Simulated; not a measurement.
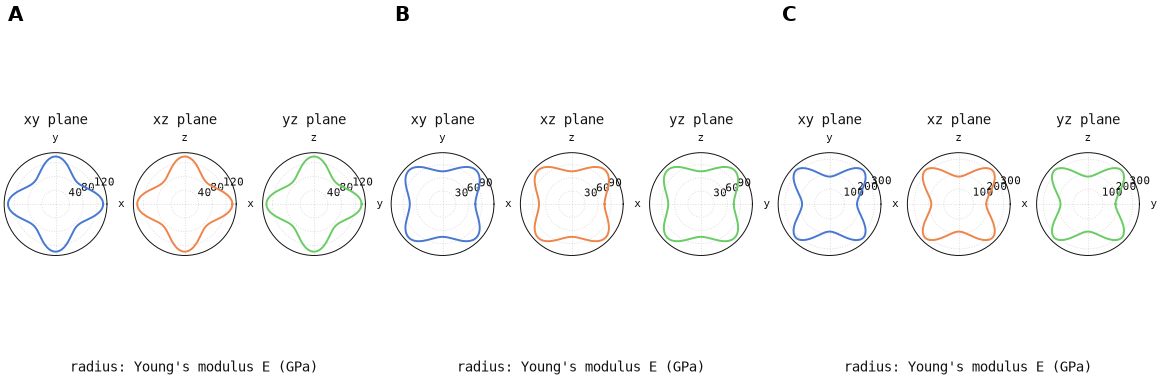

Each panel shows the Young's modulus as a function of direction in the xy, xz and yz planes for one of these solids: AlAs, F-43m (No. 216), 22.7 Å³/atom; AlN, F-43m (No. 216), 10.4 Å³/atom; CaF₂, Fm-3m (No. 225), 13.6 Å³/atom.

Method: plane-wave DFT, no spin polarisation; elastic constants in Voigt order on the axes of the given cell. Level: LDA.

Which panel belongs to which solid?

A is CaF₂ (E along x, y, z: 138, 138, 138 GPa); B is AlAs (E along x, y, z: 74.8, 74.8, 74.8 GPa); C is AlN (E along x, y, z: 184, 184, 184 GPa).

For AlN, limits of the calculation: cell stressed by over 3 GPa.

For CaF₂, limits of the calculation: cell stressed by over 3 GPa.

Run times: 3 timed runs behind this (LDA elastic-constant) took 5.7 to 29 s of wall time each, on 2 threads of Arm Neoverse V1 or Intel Xeon at 2.5 GHz (Skylake/Cascade Lake). Shared hosts; development build.
